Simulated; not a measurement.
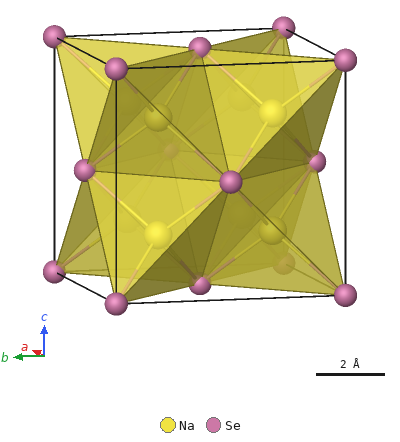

The structure (polyhedral view of the cell 4 times as large as that of the calculation, set on its symmetry axes, seen at an oblique angle; polyhedra are completed across the faces of the cell).

**Single-point calculation, with input and output: Na₂Se**

System: Na₂Se (3 atoms in the cell).
Method: DFT, LDA, plane waves, PAW.

The structure derives from an entry of the Crystallography Open Database.

**Input file**
```yaml
crystal:
  lattice:
    - [0.0, 3.506635, 3.506635]
    - [3.506635, 0.0, 3.506635]
    - [3.506635, 3.506635, 0.0]
  atoms:
    - { symbol: Na, position: [0.25, 0.25, 0.25] }
    - { symbol: Na, position: [0.75, 0.75, 0.75] }
    - { symbol: Se, position: [0.0, 0.0, 0.0] }
basis:
  ecutwfc: 420
kpoints:
  mp_grid: { grid: [8, 8, 8] }
hamiltonian:
  xc: lda
scf:
  occupations: { method: gaussian, width: 0.05 }
  conv_thr: 400
  max_iter: 60
output:
  forces: true
  eigenvalues: true
  stress: true
```

Command:
```bash
dft run input.yaml --threads 1 --pin off --max-ram 1228MiB --backend cpu --events-out ev --progress --plain --runs-dir out
```

**Log**
```
Error: YAML parse error: error: line 18 column 3: unknown field `conv_thr`, expected one of max_iter, algorithm, n_extra_bands, self_checks, convergence, lower_state_search, omitted_lower_state_checks, lower_solution_reach, mixing, occupations, eigensolver, initial_density, exx
  --> <input>:18:3
   |
16 | scf:
17 |   occupations: { method: gaussian, width: 0.05 }
18 |   conv_thr: 400
   |   ^ unknown field `conv_thr`, expected one of max_iter, algorithm, n_extra_bands, self_checks, convergence, lower_state_search, omitted_lower_state_checks, lower_solution_reach, mixing, occupations, eigensolver, initial_density, exx
19 |   max_iter: 60
20 | output:
   |
```

**What the run reported**

- outcome: refused by the program
- space group (tolerance 0.01 Å): Fm-3m (225)
- hardware: 1 CPU thread, shared host

**What went wrong**

The input was spoiled on purpose: a keyword of another program (`scf.conv_thr`). The program refused the input: “YAML parse error: error: line 18 column 3: unknown field `conv_thr`, expected one of max_iter, algorithm, n_extra_bands, self_checks, convergence, lower_state_search, omitted_lower_state_checks, lower_solution_reach, mixing, occupations, eigensolver, initial_density, exx --> <input>:18:3 | 16 | scf: 17 | occupations: …”

The run behind this (3 atoms in its input) lasted 0.02 s of wall time on one thread (processor not recorded). The program was a development build.
